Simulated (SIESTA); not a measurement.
# Energy of CsPbCl3 along an even scaling of the cell

System: CsPbCl3 (5 atoms in the cell).
Method: Kohn-Sham DFT of a periodic cell, PBEsol, PseudoDojo 0.4 standard, converted to PSML, no spin polarisation (SIESTA 5.4.2).

The 7 runs differ only in the geometry, by an even scaling of the cell at fixed fractional positions. The structure derives from an entry of the Crystallography Open Database.

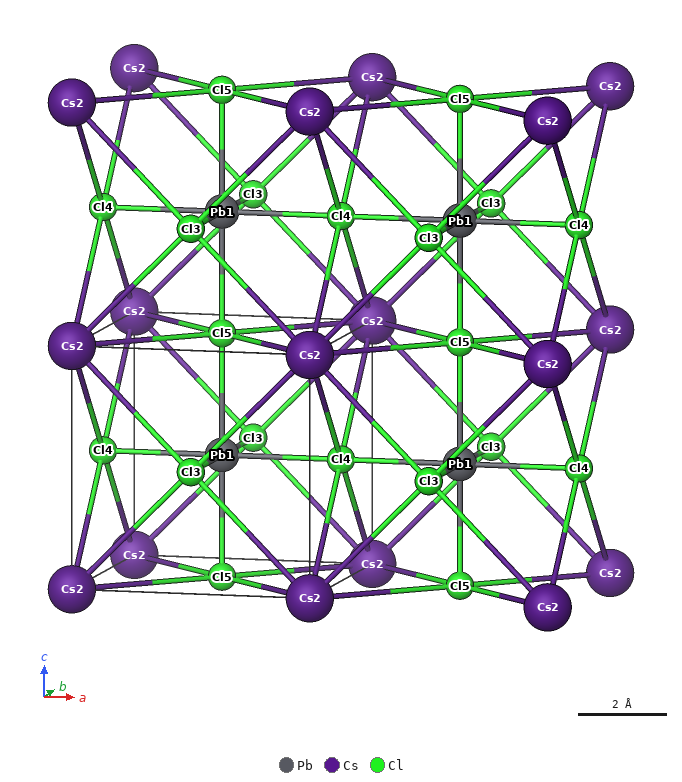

Figure 1. The structure of run 4 (ball-and-stick view of the cell of the calculation, repeated 2 × 1 × 2, seen slightly off an axis; atoms are numbered from 1 in the order of the input). An atom can appear more than once, as a periodic image.

### Input of run 4
```
SystemName                      CsPbCl3
SystemLabel                     CsPbCl3
NumberOfSpecies                 3
NumberOfAtoms                   5
%block ChemicalSpeciesLabel
  1  82 Pb
  2  55 Cs
  3  17 Cl
%endblock ChemicalSpeciesLabel

LatticeConstant                 1.0 Ang
%block LatticeVectors
     5.6050000000     0.0000000000     0.0000000000
     0.0000000000     5.6050000000     0.0000000000
     0.0000000000     0.0000000000     5.6050000000
%endblock LatticeVectors
AtomicCoordinatesFormat         Fractional
%block AtomicCoordinatesAndAtomicSpecies
     0.5000000000     0.5000000000     0.5000000000  1  Pb
     0.0000000000     0.0000000000     0.0000000000  2  Cs
     0.5000000000     0.0000000000     0.5000000000  3  Cl
     0.0000000000     0.5000000000     0.5000000000  3  Cl
     0.5000000000     0.5000000000     0.0000000000  3  Cl
%endblock AtomicCoordinatesAndAtomicSpecies

%block kgrid.MonkhorstPack
    5   0   0  0.0
    0   5   0  0.0
    0   0   5  0.0
%endblock kgrid.MonkhorstPack
XC.Functional                   GGA
XC.Authors                      PBEsol
PAO.BasisSize                   DZP
PAO.EnergyShift                 0.003 Ry
Mesh.Cutoff                     800 Ry
OccupationFunction              FD
ElectronicTemperature           0.05 eV
MaxSCFIterations                120
SCF.MustConverge                false
SCF.Mixer.Method                Pulay
SCF.Mixer.Weight                0.25
SCF.Mixer.History               8
SCF.DM.Tolerance                5.0e-05
SCF.H.Tolerance                 1.0e-03 eV
WriteForces                     true
Charge.Mulliken                 end
Charge.Hirshfeld                end
Charge.Voronoi                  end
SaveRho                         true
SaveElectrostaticPotential      true
%block PAO.Basis
  Pb 4
  n=6 0 2
    6.155 0.000
  n=6 1 2
    8.826 0.000
  n=5 2 2
    4.164 0.000
  n=6 2 1
    8.826
  Cs 5
  n=5 0 2
    4.696 0.000
  n=6 0 2
    9.500 0.000
  n=5 1 2
    5.738 0.000
  n=6 1 1
    9.500
  n=5 2 1
    7.000
%endblock PAO.Basis
```

Command:
```bash
siesta CsPbCl3.fdf > CsPbCl3.out 2>&1
```

Run 2 has the same physical settings and fractional positions; its lattice vectors (Å) are:
```
   5.529247    0.000000    0.000000
   0.000000    5.529247    0.000000
   0.000000    0.000000    5.529247
```

### Results, with one run withheld

```csv
run,volume per atom (Å³),"free energy per atom, from the lowest run given (meV)",pressure (GPa),gap on the mesh (eV)
1,33.104,19.82,2.46,2.73
2,33.809,?,?,?
3,34.513,4.48,1.08,2.83
4,35.217,1.03,0.50,2.87
5,35.922,0.00,−0.02,2.91
6,36.626,1.13,−0.49,2.95
7,37.330,4.23,−0.91,2.98
```

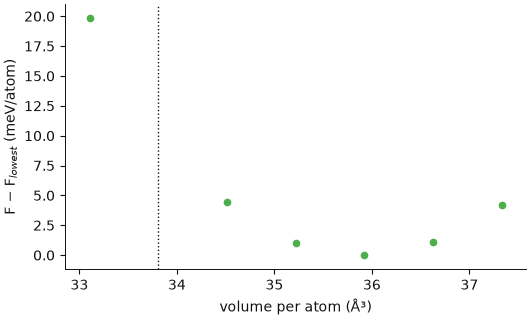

Figure 2. Free energy per atom of the runs given; the dotted line marks run 2.

What should run 2 give?

A cubic polynomial in V^(−2/3) (the Birch–Murnaghan form), fitted to the 6 runs given, misses them by at most 0.01 meV per atom. With x = V^(−2/3) − 0.09274 Å⁻², it reads F = 0.51984 + 1264.2 x + 7.6004e+05 x² + 2.1471e+06 x³ (meV per atom). At run 2 it gives 10.64 meV per atom, and the run itself gives 10.63. The slope of the fit gives a pressure −dF/dV of 1.73 GPa there, and the run prints 1.74 GPa. The fit has its minimum at 35.891 Å³ per atom, where V d²F/dV² gives 25.3 GPa: the bulk modulus at this level, since symmetry fixes the shape and the positions. The gap on the mesh goes, without turning, from 2.73 eV in run 1 to 2.98 eV in run 7; run 2 has 2.79 eV. These are gaps of this functional on this mesh, which can miss the band edges; they aren't the measured gap.

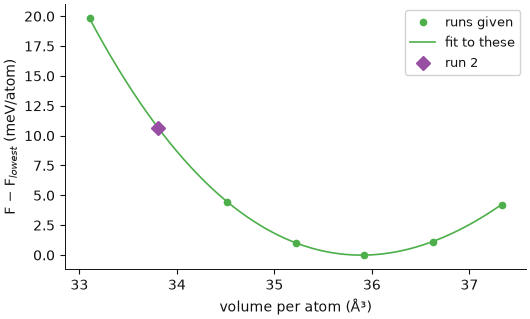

Figure 3. The fit and the withheld run.

### Some lines of the output (run 2)
```
[...]
outcell: Cell volume (Ang**3)        :    169.0433
stepf: Fermi-Dirac step function
siesta: Etot    =     -3889.179063
siesta: FreeEng =     -3889.179063
        iscf     Eharris(eV)        E_KS(eV)     FreeEng(eV)     dDmax    Ef(eV) dHmax(eV)
siesta: E_KS(eV) =            -3889.8906
siesta: E_KS - E_eggbox =     -3889.8906
siesta: Etot    =     -3889.890609
siesta: FreeEng =     -3889.890609
siesta:         Fermi =      -3.960625
siesta: Cell volume =        169.043347 Ang**3
    Orbital volume contribution        =           5.105567 eV
```

Notes: Points of doubt noted for this run: mulliken charges of long orbitals. Spin–orbit coupling is left out, which matters for Pb. With a small basis of atomic orbitals these values can differ much from converged plane-wave results.

Cost: 7 timed runs behind this (PBEsol single point; inputs of 5 atoms) needed 68 to 76 s of wall time each (median 73 s), on one thread of Arm Neoverse V2. The hosts were shared with other jobs.
